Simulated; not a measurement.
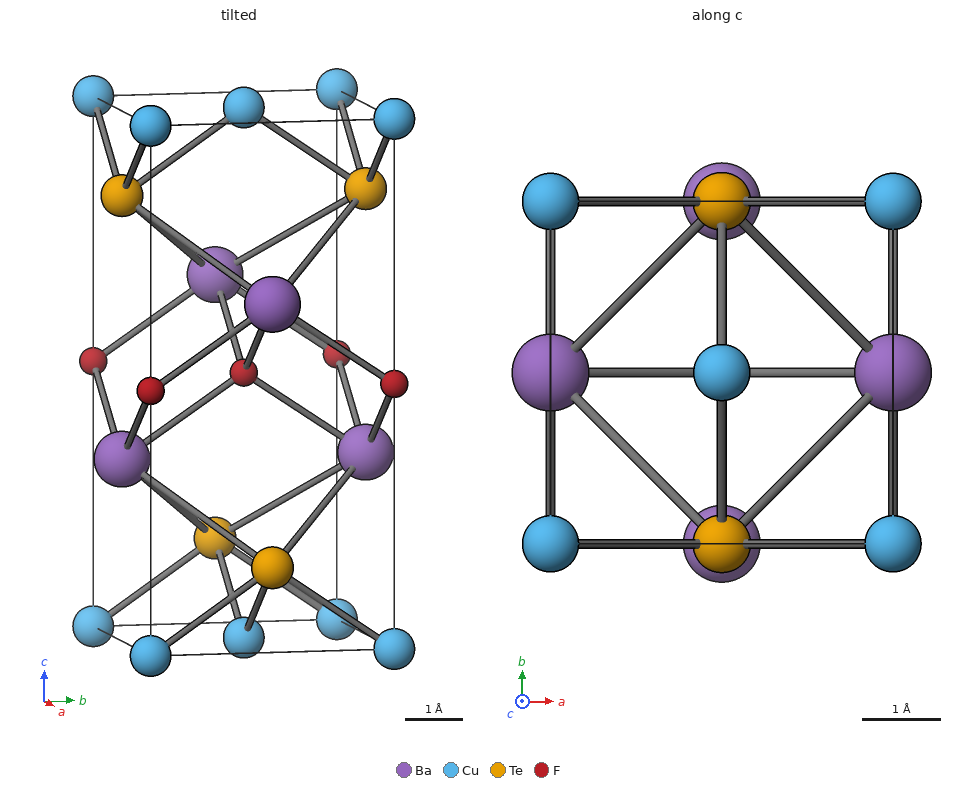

The figure gives a ball-and-stick picture of the atoms, viewed slightly off an axis and along the c axis. The edges of the conventional unit cell are marked.

BaCuTeF, space group P4/nmm (No. 129), a = 4.419 Å, b = 4.419 Å, c = 9.429 Å, α = 90.00°, β = 90.00°, γ = 90.00°. The structure comes from a structure listed in the Materials Project. Earlier steps of the study, as a rule a relaxation of our own, may have changed the cell and positions, so they can lie some per cent off the listed ones. It was run through an electronic-structure code as a DFT input.

This one geometry was computed with an electronic-structure code (DFT, plane waves, PAW) at five levels of theory: PBE with spin-orbit coupling, r2SCAN, HSE06, PBE and PBE0. It was relaxed beforehand with r2SCAN.

How does the band gap change with the level of theory?

Answer. PBE with spin-orbit coupling: a gap of 0.79 eV, direct; PBE: a gap of 0.95 eV, direct; r2SCAN: a gap of 1.23 eV, direct; HSE06: a gap of 1.95 eV, direct; PBE0: a gap of 2.63 eV, direct.

Collect the results in a table.

Answer.
| level | cutoff (eV) | k-mesh of the run's cell | gap (eV) | pressure (GPa) |
| --- | --- | --- | --- | --- |
| PBE with spin-orbit coupling | 420 | 6×6×4 | 0.79 | 1.1 |
| r2SCAN | 500 | 6×6×4 | 1.23 | 0.0 |
| HSE06 | 420 | 4×4×2 | 1.95 | 0.7 |
| PBE | 420 | 6×6×4 | 0.95 | 1.1 |
| PBE0 | 420 | 4×4×2 | 2.63 | 0.6 |

Gaps are taken on the k-mesh, the band path or extra points of each run.

Timing: 5 timed runs behind this (inputs of 8 atoms) needed 18 s to 2.6 min of wall time each (median 2 min), on 4 threads of Arm Neoverse V1. Of these: PBE band structure, 18 s; r2SCAN single point, 21 s; HSE06 single point, 2.5 min; PBE0 single point, 2.6 min. The times give a sense of scale, and aren't a controlled comparison. The hosts were shared, so the times are rough. The program was a development build.
